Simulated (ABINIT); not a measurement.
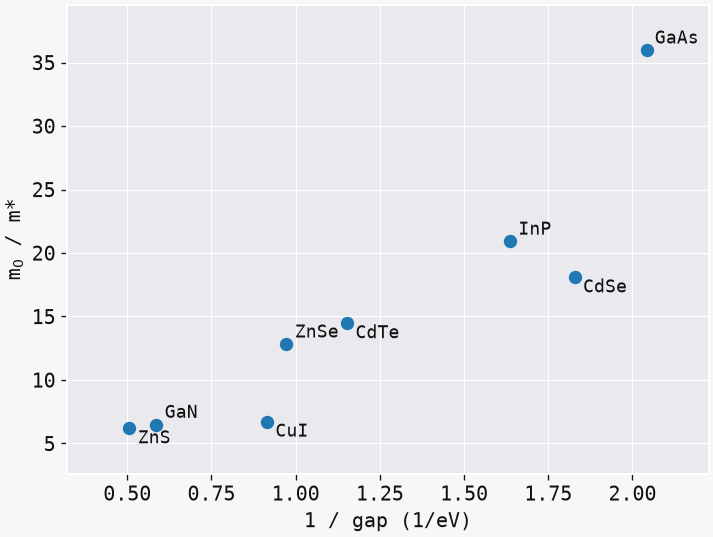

Inverse electron mass at the conduction-band bottom at Γ (harmonic mean of the principal masses, from density-functional perturbation theory in ABINIT) against the inverse direct gap on the same cell, functional and potentials, for zincblende compounds. No spin polarisation, no spin-orbit coupling; potentials: PseudoDojo NC SR LDA v0.4.1 standard, PseudoDojo NC SR PBE v0.4 stringent, PseudoDojo NC SR PBE v0.4.1 standard, PseudoDojo NC SR PBEsol v0.4 stringent and PseudoDojo NC SR PBEsol v0.4.1 standard.

How does the electron mass follow the gap?

Answer. The two-band k·p rule m0/m* = 1 + Ep/Eg turns each pair into an energy Ep: GaAs 17.1, CdSe 9.3, InP 12.2, CdTe 11.7, ZnSe 12.2, CuI 6.3, GaN 9.4 and ZnS 10.3 eV, with a median of 11.0 eV. Ep varies from compound to compound, so the gap fixes the mass only roughly.

| compound | functional | a (Å) | gap at Γ (eV) | m*/m0 |
| --- | --- | --- | --- | --- |
| GaAs | LDA | 5.600 | 0.490 | 0.0278 |
| CdSe | PBE | 6.141 | 0.547 | 0.055 |
| InP | PBEsol | 5.861 | 0.611 | 0.048 |
| CdTe | PBE | 6.410 | 0.867 | 0.069 |
| ZnSe | LDA | 5.668 | 1.028 | 0.078 |
| CuI | PBE | 6.063 | 1.093 | 0.149 |
| GaN | PBEsol | 4.507 | 1.705 | 0.154 |
| ZnS | PBEsol | 5.404 | 1.975 | 0.161 |

This Ep is only what the two-band rule gives at this level of theory; tabulated Kane energies are larger. An understated gap makes such a mass too light. Spin-orbit coupling is left out, which matters for I, Te, In, Se and As. The usual form of CdSe is wurtzite, though both occur. The usual form of GaN is wurtzite.

Cost: 16 timed runs behind this (inputs of 2 atoms) needed 15 s to 5.7 min of wall time each (median 55 s), on 1 to 4 threads or MPI ranks of various Arm Neoverse and Intel Xeon processors. Among them: LDA single point (2 runs), 15 to 33 s each on 1 to 4 threads or MPI ranks; PBEsol single point (3 runs), 18 to 51 s each on one thread; PBE single point (3 runs), 35 s to 2 min each on 1 to 4 threads or MPI ranks. This isn't a like-for-like benchmark. The hosts were shared, so the times are rough.
